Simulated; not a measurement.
Consider Cr2HgSe3S.

Space group Imm2; the calculation finds a residual pressure of about −4 GPa at this fixed cell; spin-polarised. Net moment 12.0 μB in the 14-atom cell of the calculation; other magnetic orders weren't tried. Spin-orbit coupling, left out here, splits and shifts the levels of such heavy elements, by tenths of an eV up to several eV. The cell comes from a database of computed structures, not from a measurement.

```
Cr Hg Se S
1.0
     7.60112    0.00000    0.00000
     0.00000    7.64300    0.00000
     0.00000    0.00000   10.78163
Cr Hg Se S
8 4 12 4
Cartesian
  1.8986 0.0000 8.1378
  5.6992 3.8215 2.7469
  1.9020 3.8215 2.7469
  5.7025 0.0000 8.1378
  0.0000 5.8012 0.0001
  3.8006 1.9797 5.3909
  0.0000 1.8418 0.0001
  3.8006 5.6633 5.3909
  3.8006 0.0000 1.2381
  0.0000 3.8215 6.6289
  0.0000 0.0000 4.0658
  3.8006 3.8215 9.4566
  0.0000 1.6777 8.2456
  3.8006 5.4992 2.8548
  3.8006 2.1438 2.8548
  0.0000 5.9653 8.2456
  1.6294 3.8215 0.2009
  5.4299 0.0000 5.5917
  2.1712 0.0000 5.5917
  5.9717 3.8215 0.2009
  0.0000 2.1456 2.5354
  3.8006 5.9672 7.9262
  0.0000 5.4973 2.5354
  3.8006 1.6758 7.9262
  2.1858 3.8215 5.1824
  5.9863 0.0000 10.5732
  1.6148 0.0000 10.5732
  5.4153 3.8215 5.1824
```

Method: DFT PBEsol, scalar-relativistic, plane waves, PAW.

> Which states lie at the band edges, or at the Fermi level if it is a metal?

The calculation finds no gap at the Fermi level (semilocal functionals can close small gaps). The states at the Fermi level: Se 4p (50 %), Cr 3d (35 %) and S 3p (15 %) by Löwdin projection on a minimal orbital set; in space Se about 45 %, Cr about 35 %, S about 10 % and Hg little.

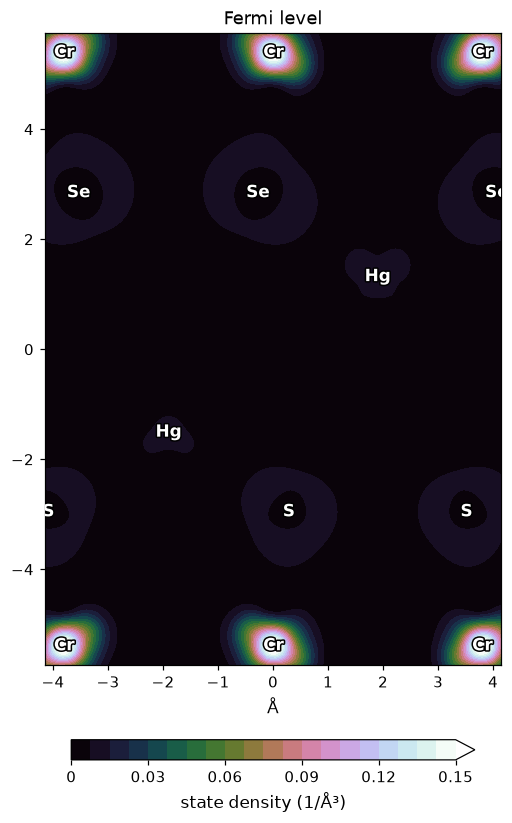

Computed densities of these states (window −0.25 to +0.25 eV about the Fermi level) on the (010) plane of the conventional cell.

In a PAW calculation such maps are meaningful between the atoms, not at the nuclei.

Cost: of two timed runs behind this (inputs of 14 atoms), the shorter took 5 min of wall time and the longer 8 min, on 4 threads of Arm Neoverse N1. Launch command: `dft run input.yaml --threads 4 --pin off --max-ram 8192MiB --backend cpu --events-out ev --progress --plain --runs-dir out`. The hosts were shared, and the program was a development build.
